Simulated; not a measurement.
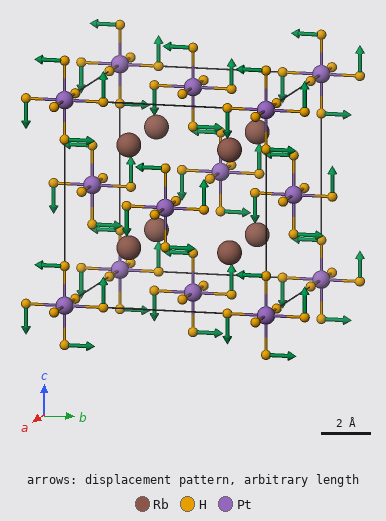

One vibrational mode of solid Rb2H6Pt at the zone centre. The green arrows are the displacements of the atoms (eigenvector over the root of the mass), of arbitrary overall length and sign. A ball-and-stick model of the conventional cell (4 times the calculation's cell), seen slightly off an axis. Lengths and directions refer to the drawn axes. Only the shorter bonds are drawn.

Computed with DFT PBE, scalar-relativistic, plane waves, PAW.

Input file:
```yaml
crystal:
  lattice:
    - [0.0, 4.3067111982, 4.3067111982]
    - [4.3067111982, 0.0, 4.3067111982]
    - [4.3067111982, 4.3067111982, 0.0]
  atoms:
    - { symbol: Rb, position: [0.75, 0.75, 0.75] }
    - { symbol: Rb, position: [0.25, 0.25, 0.25] }
    - { symbol: H, position: [0.808112422, 0.808112422, 0.191887578] }
    - { symbol: H, position: [0.191887578, 0.808112422, 0.191887578] }
    - { symbol: H, position: [0.808112422, 0.191887578, 0.191887578] }
    - { symbol: H, position: [0.191887578, 0.191887578, 0.808112422] }
    - { symbol: H, position: [0.808112422, 0.191887578, 0.808112422] }
    - { symbol: H, position: [0.191887578, 0.808112422, 0.808112422] }
    - { symbol: Pt, position: [0.0, 0.0, 0.0] }
basis:
  ecutwfc: 420
kpoints:
  mp_grid: { grid: [6, 6, 6] }
hamiltonian:
  xc: pbe
scf:
  occupations: { method: gaussian, width: 0.05 }
output:
  eigenvalues: true
phonons:
  method: fd
  supercell: [1, 1, 1]
  amplitude: 0.02
  eigenvectors: true
  dielectric: false
```

Launched with:
```bash
dft run input.yaml --threads 2 --pin off --max-ram 5120MiB --backend cpu --events-out ev --progress --plain --runs-dir out
```

Frequencies are those without the non-analytic (LO–TO) term.

What mode is this, and where does it lie in the spectrum?

This is the T₁g mode (triply degenerate; one member of the set is drawn) at 305 cm⁻¹, optical level 3 of 9, counted from below, silent by symmetry (neither infrared- nor Raman-active). The Rb and Pt atoms stay at rest; atoms of one kind move against one another, with no net shift of their sublattice.

The PBE phonon run behind this took 38 s of wall time on 2 threads of Arm Neoverse V1, with a peak memory of 0.59 GiB. The host was shared with other jobs. The program was a development build.
